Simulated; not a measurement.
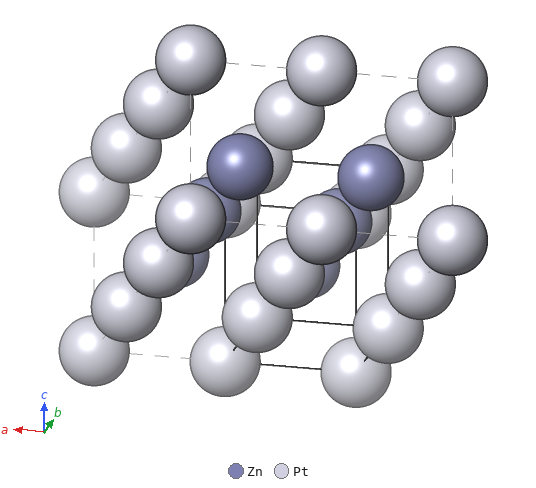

Shown here is a spheres-only view of the crystal, taken from a general direction. The drawing covers 2×3×1 cells, and the solid lines enclose one conventional unit cell. Cell: a = 2.864 Å, b = 2.864 Å, c = 3.580 Å, α = 90.00°, β = 90.00°, γ = 90.00°.

It has the composition ZnPt. Space group: P4/mmm (No. 123). Lattice: primitive tetragonal. The prototype is CuAu (L1₀) type. One cell contains 1 Zn, 1 Pt, 2 atoms in all. The Zn atoms are each bonded to eight Pt and four Zn in a cuboctahedral arrangement (about 2.7 Å to Pt, 2.9 Å to Zn). The neighbours of Pt are eight Zn and four Pt in a cuboctahedral arrangement (about 2.7 Å to Zn, 2.9 Å to Pt).

The model was built from a structure as deposited in the Crystallography Open Database. The cell was then strained or its atoms displaced on purpose. It was run through an electronic-structure code as a DFT input.

At this level of theory the cell isn't at rest (stretched, at -9 GPa), so its distances can differ from those at equilibrium, the more so the softer the solid.

Timing: the run behind this (2 atoms in its input) took 7.8 s of wall time on one thread of Intel Xeon Platinum 8259CL (Skylake/Cascade Lake), with a peak memory of 0.45 GiB. The host was shared, so the time is rough. The program was a development build.
